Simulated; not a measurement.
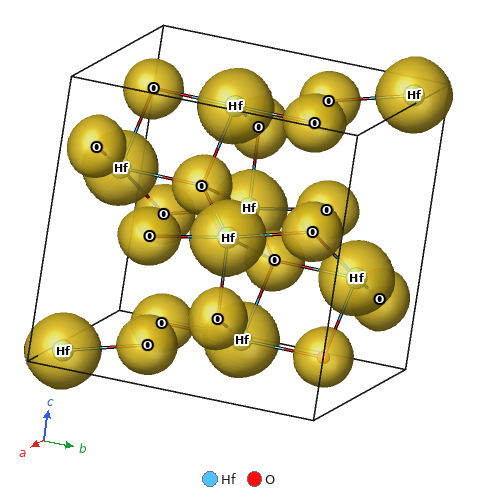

Figure. HfO2. Isosurface of the valence electron density at 1 e/Å³ (yellow), seen slightly off an axis. Sticks mark near contacts.

Space group P2₁/c; a cell that goes back to a database of computed crystals (as listed there, or changed since), not necessarily the ambient phase.

Level of theory: DFT PBE, scalar-relativistic, plane waves, PAW.

In a PAW calculation such maps are meaningful between the atoms, not at the nuclei.

Input

```
crystal:
  lattice:
    - [-4.2677684072, 0.0, -5.271376786]
    - [5.1608916415, 5.2122247812, -0.0053655936]
    - [5.1608916415, -5.2122247812, -0.0053655936]
  atoms:
    - { symbol: Hf, position: [0.2916335366, 0.012216357, 0.5551502123] }
    - { symbol: Hf, position: [0.2916335366, 0.512216357, 0.0551502123] }
    - { symbol: Hf, position: [0.2083664634, 0.4448497877, 0.487783643] }
    - { symbol: Hf, position: [0.2083664634, 0.9448497877, 0.987783643] }
    - { symbol: Hf, position: [0.7083664634, 0.487783643, 0.9448497877] }
    - { symbol: Hf, position: [0.7083664634, 0.987783643, 0.4448497877] }
    - { symbol: Hf, position: [0.7916335366, 0.0551502123, 0.012216357] }
    - { symbol: Hf, position: [0.7916335366, 0.5551502123, 0.512216357] }
    - { symbol: O, position: [0.0233414339, 0.1076528388, 0.3648682298] }
    - { symbol: O, position: [0.0233414339, 0.6076528388, 0.8648682298] }
    - { symbol: O, position: [0.4766585661, 0.1351317702, 0.8923471612] }
    - { symbol: O, position: [0.4766585661, 0.6351317702, 0.3923471612] }
    - { symbol: O, position: [0.9766585661, 0.3923471612, 0.1351317702] }
    - { symbol: O, position: [0.9766585661, 0.8923471612, 0.6351317702] }
    - { symbol: O, position: [0.5233414339, 0.3648682298, 0.6076528388] }
    - { symbol: O, position: [0.5233414339, 0.8648682298, 0.1076528388] }
    - { symbol: O, position: [0.6515998182, 0.023698365, 0.6950314553] }
    - { symbol: O, position: [0.6515998182, 0.523698365, 0.1950314553] }
    - { symbol: O, position: [0.8484001818, 0.8049685447, 0.976301635] }
    - { symbol: O, position: [0.8484001818, 0.3049685447, 0.476301635] }
    - { symbol: O, position: [0.3484001818, 0.476301635, 0.8049685447] }
    - { symbol: O, position: [0.3484001818, 0.976301635, 0.3049685447] }
    - { symbol: O, position: [0.1515998182, 0.6950314553, 0.523698365] }
    - { symbol: O, position: [0.1515998182, 0.1950314553, 0.023698365] }
basis:
  ecutwfc: 420
  xc_grid: 2
kpoints:
  mp_grid: { grid: [2, 2, 2], shift: [0.5, 0.5, 0.5] }
hamiltonian:
  xc: pbe
scf:
  occupations: { method: gaussian, width: 0.01 }
output:
  forces: true
  stress: true
  eigenvalues: true
  write_density: true
  write_potential: true
  elf: true
  volumetric_format: npy
```

Command:

```sh
dft run input.yaml --threads 4 --pin off --max-ram 10240MiB --backend cpu --events-out ev --progress --plain --runs-dir out
```

What does this surface tell about the bonding?

At this value the density breaks into separate islands; it holds about 80 % of the electrons treated as valence (semicore included). It bridges none of the near contacts. It is pinched off along the sampled Hf–O (2.05 Å), Hf–O (2.15 Å) and Hf–O (2.27 Å) contacts. On the grid the lowest density along these lines, outside the cores, is 0.78 e/Å³ (Hf–O, 2.05 Å), 0.62 e/Å³ (Hf–O, 2.15 Å) and 0.46 e/Å³ (Hf–O, 2.27 Å).

Does the calculation give a band gap?

It is gapped, with a Kohn–Sham gap of 4.3 eV on the k-point mesh (the band edges may lie off the mesh, which would make the gap smaller).

Time and hardware: a run of the PBE single point behind this (24 atoms in its input) took 7.7 s of wall time on 4 threads of Intel Xeon Platinum 8259CL (Skylake/Cascade Lake), with a peak memory of 0.99 GiB. The host was shared, and the program was a development build.
